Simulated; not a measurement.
# ZrO2: energy landscapes, part 2 of 3

This session takes ZrO2 and sets out to disturb the structure and relax it again and break the symmetry and see whether a relaxation comes back.

DFT r2SCAN, scalar-relativistic, plane waves, PAW. The steps go on from the part before.

## 5. Relaxing from there

input.yaml reads:

```yaml
crystal:
  lattice:
    - [3.5340893393, 0.0078048579, -0.0466774286]
    - [0.0078048579, 3.6320348999, 0.0021963468]
    - [-0.0677601455, 0.0031883672, 5.2526073099]
  atoms:
    - { symbol: Zr, position: [0.0062949734, -0.0140444612, -0.0182913321] }
    - { symbol: Zr, position: [0.4834439401, 0.5037336891, 0.5160345186] }
    - { symbol: O, position: [-0.004632321, 0.5005517101, 0.1786512838] }
    - { symbol: O, position: [-0.0151942595, 0.5010967136, 0.6809490728] }
    - { symbol: O, position: [0.5428029123, 0.0450357673, 0.3544395325] }
    - { symbol: O, position: [0.4872847547, -0.0363734189, 0.7882169245] }
basis:
  ecutwfc: 500
kpoints:
  mp_grid: { grid: [6, 6, 4] }
hamiltonian:
  xc: r2scan
scf:
  occupations: { method: gaussian, width: 0.05 }
output:
  forces: true
  stress: true
  eigenvalues: true
relax:
  adjacent_minimum: "off"
  f_tol: 0.01
  max_steps: 80
  cell: { stress_tol: 0.1 }
```

Launch:

```bash
dft run input.yaml --threads 1 --pin off --max-ram 2560MiB --backend cpu --events-out ev --progress --plain --runs-dir out
```

What it wrote:

```text
Warning: RAYON_NUM_THREADS=1 ignored (pool sized by the plan → 1); use --threads N
Engine: dft, x86_64-unknown-linux-gnu
Pseudopotentials: kind: paw
Pseudopotential: Zr, paw, valence charge 12, recommended cutoff 500 eV (meta_gga), Zr.paw
Pseudopotential: O, paw, valence charge 6, recommended cutoff 500 eV (meta_gga), O.paw
Functional definition: r2SCAN
  parameter k0 = 0.174
  parameter k1 = 0.065
  parameter a1 = 4.9479
  exchange = r2scan_x(k0 = k0, k1 = k1, a1 = a1)
  correlation = r2scan_c
Crystal: 6 atoms, lattice volume = 67.410 Å³
Basis set: ecut = 500 eV, 1737 PW (Γ), exchange–correlation on 108×108×160 points (64 copies of the dense FFT grid, shifted against one another)
Bands: 30, of which v1, the nominal top of the filled ones, is band 24 counted from 1 (23 counted from 0)
Symmetry: 1 space group operations
Space group: P1 (ITA 1), of the structure as read, at distance tolerance 4.1e-5 Å
k-points: 76 of 144 (time reversal used)
Non-local potential: Zr, projectors of the file, l = 0: 3, l = 1: 2, l = 2: 2, l = 3: 2
Non-local potential: O, projectors of the file, l = 0: 2, l = 1: 2, l = 2: 1
PAW form: soft (Blöchl's): semilocal exchange-correlation on the pseudo side does not see the compensation charge
PAW frozen core: Zr, regenerated for the run's functional (the file was generated under x = pbe(κ = 0.804, μ = 0.2195149727645171), c = pbe(β = 0.06672455060314922))
PAW frozen core: O, regenerated for the run's functional (the file was generated under x = pbe(κ = 0.804, μ = 0.2195149727645171), c = pbe(β = 0.06672455060314922))
PAW one-centre angular grid: Zr, 590 points (default); XC on 160 Gauss nodes
PAW one-centre angular grid: O, 302 points (default); XC on 160 Gauss nodes
Initial density: superposition of atomic densities (neutral atoms: chi_scale 0, normalization atom), corrected by the library's trained network
Initial wavefunctions: pseudopotential atomic-orbital guess
Functional: x = r2scan, c = r2scan; τ floored in thin density (d = 2e-4 eV/Å³)
SCF iter   1: F=—  HF=-10674.904166 eV  |F-HF|=—  |Δ(HF+E_count)|=         —  Δρ=1.54e-2  dr2=1.93e-1  dr2_τ=4.34e-1  ethr=1.77e-3  ⟨swp⟩=5.9  Hψ=9529  notcnv=0
preconditioner: auto → Resta (q_TF=auto, 2.578 Å⁻¹)  ε∞=3.8  [insulator: Δε(μ)=4.693 eV  Ē_g=17.960 eV  σ=0.050 eV  W_gap=1.00  n_scr=20 (ndim 8)  ℏωp=30.0 eV  f_vac=0.012  D(μ)=0.00/eV (n_scr^D=0)  ε∞_Penn≈3.8]
SCF iter   2: F=—  HF=-10675.028313 eV  |F-HF|=—  |Δ(HF+E_count)|=   1.24e-1  Δρ=6.87e-3  dr2=1.28e-2  dr2_τ=7.24e-3  ethr=4.01e-4  ⟨swp⟩=2.0  Hψ=4425  notcnv=0  defer=115
SCF iter   3: F=—  HF=-10675.028198 eV  |F-HF|=—  |Δ(HF+E_count)|=   1.15e-4  Δρ=2.98e-3  dr2=2.88e-3  dr2_τ=4.17e-4  ethr=2.67e-5  ⟨swp⟩=2.8  Hψ=3996  notcnv=0  defer=115
SCF iter   4: F=—  HF=-10675.028259 eV  |F-HF|=—  |Δ(HF+E_count)|=   6.03e-5  Δρ=7.09e-4  dr2=2.08e-4  dr2_τ=5.05e-5  ethr=6.00e-6  ⟨swp⟩=2.8  Hψ=4044  notcnv=0  defer=115
SCF iter   5: F=—  HF=-10675.028259 eV  |F-HF|=—  |Δ(HF+E_count)|=   3.77e-8  Δρ=2.10e-4  dr2=1.90e-5  dr2_τ=3.95e-6  ethr=4.34e-7  ⟨swp⟩=2.0  Hψ=3312  notcnv=0  defer=115
SCF iter   6: F=—  HF=-10675.028266 eV  |F-HF|=—  |Δ(HF+E_count)|=   7.72e-6  Δρ=5.57e-5  dr2=1.76e-6  dr2_τ=2.21e-7  ethr=3.97e-8  ⟨swp⟩=2.0  Hψ=3216  notcnv=0  defer=115
SCF iter   7: F=—  HF=-10675.028267 eV  |F-HF|=—  |Δ(HF+E_count)|=   4.83e-7  Δρ=2.50e-5  dr2=3.24e-7  dr2_τ=5.42e-8  ethr=3.67e-9  ⟨swp⟩=2.0  Hψ=3422  notcnv=0  defer=115
SCF iter   8: F=-10675.028267 eV  HF=-10675.028267 eV  |F-HF|=2.42e-8  |Δ(HF+E_count)|=   4.49e-9  Δρ=8.08e-6  dr2=4.48e-8  dr2_τ=2.80e-9  ethr=2.08e-10  ⟨swp⟩=9.9  Hψ=9661  notcnv=0
SCF 1 converged in 8 iterations: F = -10675.028267 eV  dr2 = 4.48e-8
relax step   1: F+E_penalty+E_count = -10675.02826693 eV  Δ(F+E_penalty+E_count) = +0.000e0 eV  max|allowed force component| = 3.534e0 eV/Å  Δτ_max = 0.0000 Å  P = +13.089 GPa  Ω = 67.410 Å³  (8 SCF iters, dr2 threshold 1.00e-7 eV, accepted)
Crystal: 6 atoms, lattice volume = 68.642 Å³
Basis set: ecut = 500 eV, 1761 PW (Γ), exchange–correlation on 108×108×160 points (64 copies of the dense FFT grid, shifted against one another)
Initial density: handed on by an earlier stage of this run
Initial wavefunctions: those handed on with the density
iter 1 solved again at ethr=5.38e-4 eV; its pass at ethr=3.10e-3 eV (dr2=2.58e-1 eV) is discarded
SCF iter   1: F=—  HF=-10675.687407 eV  |F-HF|=—  |Δ(HF+E_count)|=         —  Δρ=2.02e-2  dr2=2.61e-1  dr2_τ=3.56e0  ethr=5.38e-4  ⟨swp⟩=1.0  Hψ=13899  notcnv=0
preconditioner: auto → Resta (q_TF=auto, 2.570 Å⁻¹)  ε∞=3.8  [insulator: Δε(μ)=4.670 eV  Ē_g=17.685 eV  σ=0.050 eV  W_gap=1.00  n_scr=20 (ndim 8)  ℏωp=29.7 eV  f_vac=0.020  D(μ)=0.00/eV (n_scr^D=0)  ε∞_Penn≈3.8]
SCF iter   2: F=—  HF=-10676.120549 eV  |F-HF|=—  |Δ(HF+E_count)|=   4.33e-1  Δρ=9.17e-3  dr2=3.43e-2  dr2_τ=7.16e-3  ethr=5.38e-4  ⟨swp⟩=2.9  Hψ=4488  notcnv=0  defer=5
SCF iter   3: F=—  HF=-10676.123655 eV  |F-HF|=—  |Δ(HF+E_count)|=   3.11e-3  Δρ=4.11e-3  dr2=7.61e-3  dr2_τ=1.16e-3  ethr=7.14e-5  ⟨swp⟩=2.2  Hψ=3823  notcnv=0  defer=43
SCF iter   4: F=—  HF=-10676.124608 eV  |F-HF|=—  |Δ(HF+E_count)|=   9.53e-4  Δρ=1.09e-3  dr2=5.80e-4  dr2_τ=1.02e-4  ethr=1.59e-5  ⟨swp⟩=2.1  Hψ=3316  notcnv=0  defer=43
SCF iter   5: F=—  HF=-10676.124889 eV  |F-HF|=—  |Δ(HF+E_count)|=   2.81e-4  Δρ=3.41e-4  dr2=4.69e-5  dr2_τ=9.64e-6  ethr=1.21e-6  ⟨swp⟩=2.0  Hψ=3521  notcnv=0  defer=44
SCF iter   6: F=—  HF=-10676.124916 eV  |F-HF|=—  |Δ(HF+E_count)|=   2.64e-5  Δρ=1.45e-4  dr2=1.06e-5  dr2_τ=1.90e-6  ethr=9.76e-8  ⟨swp⟩=2.0  Hψ=3438  notcnv=0  defer=44
SCF iter   7: F=-10676.124916 eV  HF=-10676.124916 eV  |F-HF|=1.71e-7  |Δ(HF+E_count)|=   5.37e-8  Δρ=3.27e-5  dr2=5.22e-7  dr2_τ=5.94e-8  ethr=1.25e-9  ⟨swp⟩=5.2  Hψ=10773  notcnv=0
SCF 2 converged in 7 iterations: F = -10676.124916 eV  dr2 = 5.22e-7
relax step   2: F+E_penalty+E_count = -10676.12491582 eV  Δ(F+E_penalty+E_count) = -1.097e0 eV  max|allowed force component| = 1.271e0 eV/Å  Δτ_max = 0.1948 Å  P = +2.523 GPa  Ω = 68.642 Å³  energy of the carried Pulay correction = -9.786e-4 eV  (7 SCF iters, dr2 threshold 6.00e-7 eV, accepted)
Crystal: 6 atoms, lattice volume = 67.754 Å³
Basis set: ecut = 500 eV, 1739 PW (Γ), exchange–correlation on 108×108×160 points (64 copies of the dense FFT grid, shifted against one another)
iter 1 solved again at ethr=2.92e-4 eV; its pass at ethr=3.10e-3 eV (dr2=1.40e-1 eV) is discarded
SCF iter   1: F=—  HF=-10676.313205 eV  |F-HF|=—  |Δ(HF+E_count)|=         —  Δρ=1.63e-2  dr2=1.43e-1  dr2_τ=2.52e0  ethr=2.92e-4  ⟨swp⟩=1.0  Hψ=13431  notcnv=0
preconditioner: auto → Resta (q_TF=auto, 2.576 Å⁻¹)  ε∞=3.9  [insulator: Δε(μ)=4.641 eV  Ē_g=17.650 eV  σ=0.050 eV  W_gap=1.00  n_scr=20 (ndim 8)  ℏωp=29.9 eV  f_vac=0.016  D(μ)=0.00/eV (n_scr^D=0)  ε∞_Penn≈3.9]
SCF iter   2: F=—  HF=-10676.289641 eV  |F-HF|=—  |Δ(HF+E_count)|=   2.36e-2  Δρ=8.53e-3  dr2=3.28e-2  dr2_τ=5.11e-3  ethr=2.92e-4  ⟨swp⟩=2.5  Hψ=4099  notcnv=0  defer=2
SCF iter   3: F=—  HF=-10676.290806 eV  |F-HF|=—  |Δ(HF+E_count)|=   1.16e-3  Δρ=4.05e-3  dr2=9.12e-3  dr2_τ=1.56e-3  ethr=6.82e-5  ⟨swp⟩=2.0  Hψ=3892  notcnv=0  defer=2
SCF iter   4: F=—  HF=-10676.290695 eV  |F-HF|=—  |Δ(HF+E_count)|=   1.12e-4  Δρ=1.07e-3  dr2=4.19e-4  dr2_τ=4.18e-5  ethr=1.90e-5  ⟨swp⟩=2.0  Hψ=3294  notcnv=0  defer=2
SCF iter   5: F=—  HF=-10676.291026 eV  |F-HF|=—  |Δ(HF+E_count)|=   3.32e-4  Δρ=3.18e-4  dr2=3.94e-5  dr2_τ=4.60e-6  ethr=8.73e-7  ⟨swp⟩=2.2  Hψ=3590  notcnv=0  defer=2
SCF iter   6: F=—  HF=-10676.291056 eV  |F-HF|=—  |Δ(HF+E_count)|=   2.98e-5  Δρ=9.42e-5  dr2=4.72e-6  dr2_τ=6.61e-7  ethr=8.21e-8  ⟨swp⟩=2.0  Hψ=3473  notcnv=0  defer=2
SCF iter   7: F=—  HF=-10676.291055 eV  |F-HF|=—  |Δ(HF+E_count)|=   4.54e-7  Δρ=3.59e-5  dr2=7.64e-7  dr2_τ=9.17e-8  ethr=1.25e-9  ⟨swp⟩=6.3  Hψ=10360  notcnv=0
SCF iter   8: F=-10676.291056 eV  HF=-10676.291056 eV  |F-HF|=5.04e-9  |Δ(HF+E_count)|=   1.09e-7  Δρ=8.82e-6  dr2=4.87e-8  dr2_τ=3.00e-9  ethr=1.25e-9  ⟨swp⟩=4.2  Hψ=7249  notcnv=0
SCF 3 converged in 8 iterations: F = -10676.291056 eV  dr2 = 4.87e-8
relax step   3: F+E_penalty+E_count = -10676.29105553 eV  Δ(F+E_penalty+E_count) = -1.661e-1 eV  max|allowed force component| = 7.425e-2 eV/Å  Δτ_max = 0.1585 Å  P = -0.696 GPa  Ω = 67.754 Å³  energy of the carried Pulay correction = -2.745e-4 eV  (8 SCF iters, dr2 threshold 6.00e-7 eV, accepted)
Crystal: 6 atoms, lattice volume = 67.643 Å³
Basis set: ecut = 500 eV, 1731 PW (Γ), exchange–correlation on 108×108×160 points (64 copies of the dense FFT grid, shifted against one another)
iter 1 solved again at ethr=7.83e-6 eV; its pass at ethr=3.10e-3 eV (dr2=3.76e-3 eV) is discarded
SCF iter   1: F=—  HF=-10676.287058 eV  |F-HF|=—  |Δ(HF+E_count)|=         —  Δρ=3.02e-3  dr2=3.80e-3  dr2_τ=8.73e-2  ethr=7.83e-6  ⟨swp⟩=1.5  Hψ=12666  notcnv=0
preconditioner: auto → Resta (q_TF=auto, 2.577 Å⁻¹)  ε∞=3.9  [insulator: Δε(μ)=4.612 eV  Ē_g=17.684 eV  σ=0.050 eV  W_gap=1.00  n_scr=20 (ndim 8)  ℏωp=29.9 eV  f_vac=0.019  D(μ)=0.00/eV (n_scr^D=0)  ε∞_Penn≈3.9]
SCF iter   2: F=—  HF=-10676.295293 eV  |F-HF|=—  |Δ(HF+E_count)|=   8.23e-3  Δρ=1.70e-3  dr2=1.28e-3  dr2_τ=1.19e-4  ethr=7.83e-6  ⟨swp⟩=2.0  Hψ=4522  notcnv=0
SCF iter   3: F=—  HF=-10676.295251 eV  |F-HF|=—  |Δ(HF+E_count)|=   4.23e-5  Δρ=5.59e-4  dr2=1.24e-4  dr2_τ=3.74e-5  ethr=2.68e-6  ⟨swp⟩=2.0  Hψ=3380  notcnv=0
SCF iter   4: F=—  HF=-10676.295283 eV  |F-HF|=—  |Δ(HF+E_count)|=   3.23e-5  Δρ=2.20e-4  dr2=1.27e-5  dr2_τ=3.02e-6  ethr=2.58e-7  ⟨swp⟩=2.0  Hψ=3438  notcnv=0
SCF iter   5: F=—  HF=-10676.295296 eV  |F-HF|=—  |Δ(HF+E_count)|=   1.28e-5  Δρ=1.05e-4  dr2=3.28e-6  dr2_τ=5.59e-7  ethr=2.65e-8  ⟨swp⟩=2.0  Hψ=3189  notcnv=0
SCF iter   6: F=-10676.295299 eV  HF=-10676.295299 eV  |F-HF|=1.73e-8  |Δ(HF+E_count)|=   3.04e-6  Δρ=1.07e-5  dr2=3.17e-8  dr2_τ=4.42e-9  ethr=1.25e-9  ⟨swp⟩=3.1  Hψ=9625  notcnv=0
SCF 4 converged in 6 iterations: F = -10676.295299 eV  dr2 = 3.17e-8
relax step   4: F+E_penalty+E_count = -10676.29529890 eV  Δ(F+E_penalty+E_count) = -4.243e-3 eV  max|allowed force component| = 4.954e-3 eV/Å  Δτ_max = 0.0214 Å  P = +0.532 GPa  Ω = 67.643 Å³  energy of the carried Pulay correction = -1.860e-4 eV  (6 SCF iters, dr2 threshold 6.00e-7 eV, accepted)
Crystal: 6 atoms, lattice volume = 67.831 Å³
iter 1 solved again at ethr=7.54e-7 eV; its pass at ethr=3.10e-3 eV (dr2=3.62e-4 eV) is discarded
SCF iter   1: F=—  HF=-10676.293988 eV  |F-HF|=—  |Δ(HF+E_count)|=         —  Δρ=8.42e-4  dr2=3.20e-4  dr2_τ=5.06e-3  ethr=7.54e-7  ⟨swp⟩=2.4  Hψ=12121  notcnv=0
preconditioner: auto → Resta (q_TF=auto, 2.575 Å⁻¹)  ε∞=3.9  [insulator: Δε(μ)=4.615 eV  Ē_g=17.671 eV  σ=0.050 eV  W_gap=1.00  n_scr=20 (ndim 8)  ℏωp=29.9 eV  f_vac=0.020  D(μ)=0.00/eV (n_scr^D=0)  ε∞_Penn≈3.9]
SCF iter   2: F=—  HF=-10676.295513 eV  |F-HF|=—  |Δ(HF+E_count)|=   1.52e-3  Δρ=4.37e-4  dr2=7.62e-5  dr2_τ=8.83e-6  ethr=6.68e-7  ⟨swp⟩=2.0  Hψ=4104  notcnv=0
SCF iter   3: F=—  HF=-10676.295512 eV  |F-HF|=—  |Δ(HF+E_count)|=   7.51e-7  Δρ=1.21e-4  dr2=7.25e-6  dr2_τ=1.53e-6  ethr=1.59e-7  ⟨swp⟩=2.7  Hψ=3958  notcnv=0
SCF iter   4: F=—  HF=-10676.295513 eV  |F-HF|=—  |Δ(HF+E_count)|=   1.56e-6  Δρ=4.01e-5  dr2=6.17e-7  dr2_τ=9.77e-8  ethr=1.51e-8  ⟨swp⟩=2.0  Hψ=3434  notcnv=0
SCF iter   5: F=-10676.295514 eV  HF=-10676.295514 eV  |F-HF|=8.24e-8  |Δ(HF+E_count)|=   3.53e-7  Δρ=1.50e-5  dr2=1.32e-7  dr2_τ=2.14e-8  ethr=1.25e-9  ⟨swp⟩=5.1  Hψ=9574  notcnv=0
SCF 5 converged in 5 iterations: F = -10676.295514 eV  dr2 = 1.32e-7
relax step   5: F+E_penalty+E_count = -10676.29551375 eV  Δ(F+E_penalty+E_count) = -2.148e-4 eV  max|allowed force component| = 1.481e-3 eV/Å  Δτ_max = 0.0058 Å  P = -0.066 GPa  Ω = 67.831 Å³  energy of the carried Pulay correction = -3.361e-4 eV  (5 SCF iters, dr2 threshold 6.00e-7 eV, accepted)
Initial wavefunctions: pseudopotential atomic-orbital guess (no wavefunctions were taken with the density)
iter 1 solved again at ethr=9.45e-9 eV; its pass at ethr=3.10e-3 eV (dr2=4.54e-6 eV) is discarded
SCF iter   1: F=—  HF=-10676.295753 eV  |F-HF|=—  |Δ(HF+E_count)|=         —  Δρ=1.82e-4  dr2=1.13e-6  dr2_τ=5.01e-6  ethr=9.45e-9  ⟨swp⟩=3.4  Hψ=16514  notcnv=0
preconditioner: auto → Resta (q_TF=auto, 2.575 Å⁻¹)  ε∞=3.9  [insulator: Δε(μ)=4.618 eV  Ē_g=17.674 eV  σ=0.050 eV  W_gap=1.00  n_scr=20 (ndim 8)  ℏωp=29.9 eV  f_vac=0.019  D(μ)=0.00/eV (n_scr^D=0)  ε∞_Penn≈3.9]
SCF iter   2: F=—  HF=-10676.295808 eV  |F-HF|=—  |Δ(HF+E_count)|=   5.51e-5  Δρ=9.22e-5  dr2=2.78e-7  dr2_τ=2.64e-6  ethr=2.35e-9  ⟨swp⟩=2.4  Hψ=3871  notcnv=0
SCF iter   3: F=—  HF=-10676.295821 eV  |F-HF|=—  |Δ(HF+E_count)|=   1.36e-5  Δρ=1.43e-5  dr2=5.94e-8  dr2_τ=4.18e-8  ethr=5.80e-10  ⟨swp⟩=2.0  Hψ=3784  notcnv=0
SCF iter   4: F=—  HF=-10676.295821 eV  |F-HF|=—  |Δ(HF+E_count)|=   1.11e-7  Δρ=2.05e-6  dr2=1.11e-9  dr2_τ=5.41e-10  ethr=1.24e-10  ⟨swp⟩=2.0  Hψ=3412  notcnv=0
SCF iter   5: F=-10676.295821 eV  HF=-10676.295821 eV  |F-HF|=9.09e-11  |Δ(HF+E_count)|=   2.25e-9  Δρ=4.78e-7  dr2=1.19e-10  dr2_τ=4.28e-11  ethr=1.00e-12  ⟨swp⟩=5.1  Hψ=8510  notcnv=0
SCF 6 converged in 5 iterations: F = -10676.295821 eV  dr2 = 1.19e-10
relax step   6: F+E_penalty+E_count = -10676.29582145 eV  Δ(F+E_penalty+E_count) = -3.077e-4 eV  max|allowed force component| = 1.521e-3 eV/Å  Δτ_max = 0.0000 Å  P = -0.069 GPa  Ω = 67.831 Å³  stress off target by 8.48e-2 GPa  SCF on the basis re-selected at this cell (its energy is not comparable with the rows above)  (5 SCF iters)
basis re-selected at this cell: Δ(F+E_penalty+E_count) = -3.077e-4 eV, ΔP = -0.003 GPa vs the last step (what re-selecting the basis moved, of the pressure what is left beyond the Pulay correction that the steps carried, after the strain that the cell walked since its last selection, with what the two solves' SCF thresholds leave and, on support functions, any second-order correction that the steps lacked; it is no measure of the basis error at this ecutwfc). This SCF's stress stands 8.48e-2 GPa from its target on what of the cell is left free (relax.cell.stress_tol is 1.00e-1 GPa) and its largest allowed force component is 1.52e-3 eV/Å (relax.f_tol is 1.00e-2 eV/Å): within both
SCF converged after 5 iterations
Free energy (F): -10676.295821 eV
Harris-Foulkes:  -10676.295821 eV  (|F-HF|=9.09e-11)
Internal energy: -10676.295821 eV  (E = F + TS)
E sigma→0 (E₀):  -10676.295821 eV
Fermi energy:    13.030114 eV
--- Per-component energies (eV) ---
  E_band       = -186.328528
  E_kinetic    = 1378.082785
  E_local      = -2354.085121  (includes V_loc(G=0)·N_el)
  E_nonlocal   = 339.297349
  E_hartree    = 778.322380
  E_xc         = -610.920460
  E_vxc        = -852.400757  (∫ρ·V_xc dr)
  E_paw        = -6579.196665  (= ΣΔE_a)
  E_vpaw       = -305.691790  (= ΣTr[D̂ρ^β])
  E_aug_tail   = 0.004129  (compensation charges beyond the density's cutoff)
  E_vtau       = 51.820026  (kinetic-family band-sum trace: ∫τ·v_τ [+ j·A + Jᵃ·Aᵃ] dr)
  E_ewald      = -3627.342971
  E_core_change = -0.457247  (= ΣΔE_core)
  E_smearing   = -0.000000  (= −TS)
  E_closure    = -0.000000  (closes the sum)
  Σ components = -10676.295821   (vs F -10676.295821, Δ=0.00e0)
--- Forces (eV/Å), atoms counted from 1 ---
  atom   1  Zr    -0.00087541     0.00067765    -0.00020842
  atom   2  Zr    -0.00053313     0.00038064     0.00042394
  atom   3  O      0.00003172     0.00007210     0.00047988
  atom   4  O      0.00068187    -0.00026713     0.00086499
  atom   5  O      0.00032101    -0.00100701    -0.00152077
  atom   6  O      0.00037088     0.00014437    -0.00003966
  max |Σ_I F_I| component: 3.06e-6 eV/Å
--- Stress (GPa, compression-positive) ---
       -0.084674       0.000203      -0.002192
        0.000203      -0.074605       0.001389
       -0.002192       0.001389      -0.048510
  P = ⅓ Tr σ = -0.0693 GPa (-0.693 kbar)
--- Band table (eV; the first three rows and the last of 76) ---
  k-point 0: bands = ["-38.1508", "-38.0977", "-16.0234", "-15.4456", "-15.4455", "-15.3488", "-15.3007", "-15.3007", "-7.7582", "-6.5706", "-5.9183", "-5.6744", "5.8738", "6.0766", "6.2547", "6.2547", "8.3070", "8.3073", "9.4157", "9.4163", "10.0171", "10.5817", "10.6289", "10.6290", "15.3387", "15.8420", "16.5208", "16.6158", "17.9414", "18.2880"]
  k-point 1: bands = ["-38.1431", "-38.1055", "-15.9358", "-15.4608", "-15.4246", "-15.4246", "-15.3220", "-15.3220", "-7.5019", "-6.4489", "-6.2185", "-5.8069", "6.3471", "6.4277", "6.4278", "6.6391", "7.7297", "7.7298", "9.1987", "9.7326", "9.8701", "9.8704", "10.6700", "10.6700", "15.4888", "16.0775", "16.3196", "16.6258", "18.6171", "19.0741"]
  k-point 2: bands = ["-38.1244", "-38.1242", "-15.7103", "-15.7101", "-15.3779", "-15.3779", "-15.3692", "-15.3692", "-6.8767", "-6.8766", "-6.1382", "-6.1381", "6.8391", "6.8391", "7.0640", "7.0640", "7.6252", "7.6255", "8.0623", "8.0624", "10.1749", "10.1751", "10.7116", "10.7116", "15.8791", "15.8793", "16.5049", "16.5051", "19.6985", "19.6992"]
  k-point 75: bands = ["-38.0891", "-38.0889", "-15.8484", "-15.8483", "-15.8482", "-15.8481", "-15.4713", "-15.4712", "-5.9917", "-5.9917", "-5.9914", "-5.9913", "6.4985", "6.4986", "6.8753", "6.8753", "8.9419", "8.9421", "8.9423", "8.9424", "9.2605", "9.2606", "10.6562", "10.6562", "16.4211", "16.4212", "16.9642", "16.9646", "17.7181", "17.7184"]
--- Relaxed structure (5 steps of the walk, 5 accepted, 1 SCFs on fresh bases) ---
  F+E_penalty+E_count = -10676.29582145 eV   max|allowed force component| = 1.521e-3 eV/Å   (the final SCF, on the basis selected at the relaxed cell)
  cell:  # Å, volume = 67.8310 Å³
    - [3.601874507034768, -1.260392168570477e-6, 7.089058960797756e-5]
    - [-3.0434773020727718e-6, 3.6016814011140634, -0.00016798262392347073]
    - [0.00010560532395682831, -0.000243260717702361, 5.228704999680863]
  atoms:
    - { symbol: Zr, position: [4.945308093683586e-5, -7.531253533158916e-5, -5.0791567734153335e-6] }
    - { symbol: Zr, position: [0.5000546593210076, 0.5000211673494264, 0.5000022198656078] }
    - { symbol: O, position: [-6.963236979724702e-5, 0.4999813038274629, 0.19669874477869528] }
    - { symbol: O, position: [1.8357408964592125e-5, 0.5000468066498835, 0.6966923917863251] }
    - { symbol: O, position: [0.49991965805458494, 4.67294540356588e-6, 0.3033099466204498] }
    - { symbol: O, position: [0.5000275045043034, 2.1361763155351502e-5, 0.8033017762056958] }
```

It took 9.1 min on 1 thread of AMD EPYC (Zen 3), shared host; peak memory 0.54 GiB.

The steps of the relaxation:

| step | energy from step 1 (eV/cell) | largest force component (eV/Å) | pressure (GPa) | volume (Å³) |
| --- | --- | --- | --- | --- |
| 1 | 0.0000 | 3.5339 | 13.09 | 67.41 |
| 2 | -1.0966 | 1.2710 | 2.52 | 68.64 |
| 3 | -1.2628 | 0.0742 | -0.70 | 67.75 |
| 4 | -1.2670 | 0.0050 | 0.53 | 67.64 |
| 5 | -1.2672 | 0.0015 | -0.07 | 67.83 |
| 6 | -1.2676 | 0.0015 | -0.07 | 67.83 |

Step 1 is the start. Step 6 repeats the geometry before it on a plane-wave basis chosen anew for that cell, so its energy need not be comparable with the rows above.

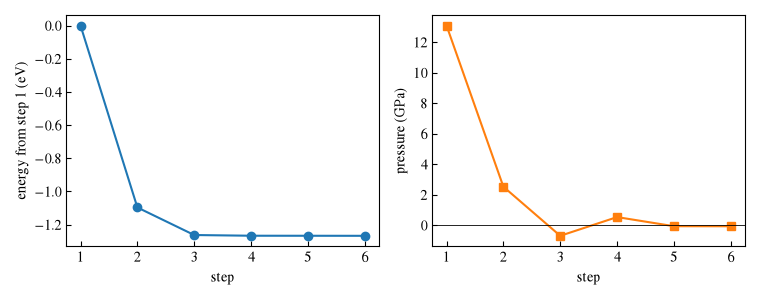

Energy and pressure along the relaxation.

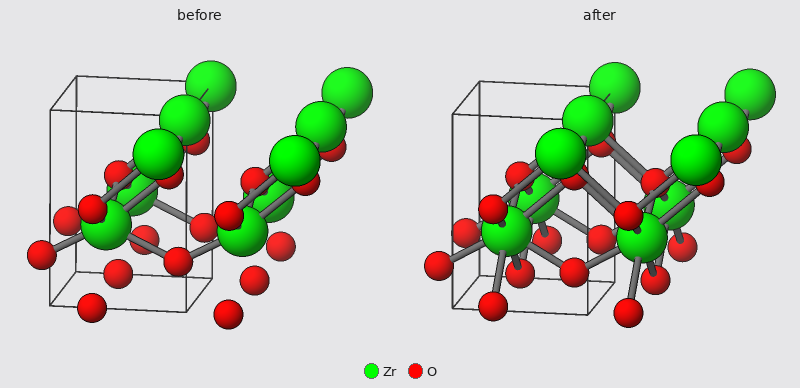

Before and after, at one scale.

|  | before | after | change |
| --- | --- | --- | --- |
| a (Å) | 3.534 | 3.602 | +1.9 % |
| b (Å) | 3.632 | 3.602 | -0.8 % |
| c (Å) | 5.253 | 5.229 | -0.5 % |
| α (°) | 89.93 | 90.01 | +0.1 % |
| β (°) | 91.50 | 90.00 | -1.6 % |
| γ (°) | 89.75 | 90.00 | +0.3 % |
| volume (Å³/atom) | 11.24 | 11.31 | +0.6 % |
| shortest distance (Å) | 1.884 | 2.074 | +10.1 % |
| space group (0.01 Å) | P1 | P4_2/nmc | changed |

(Continued in part 3 of 3.)
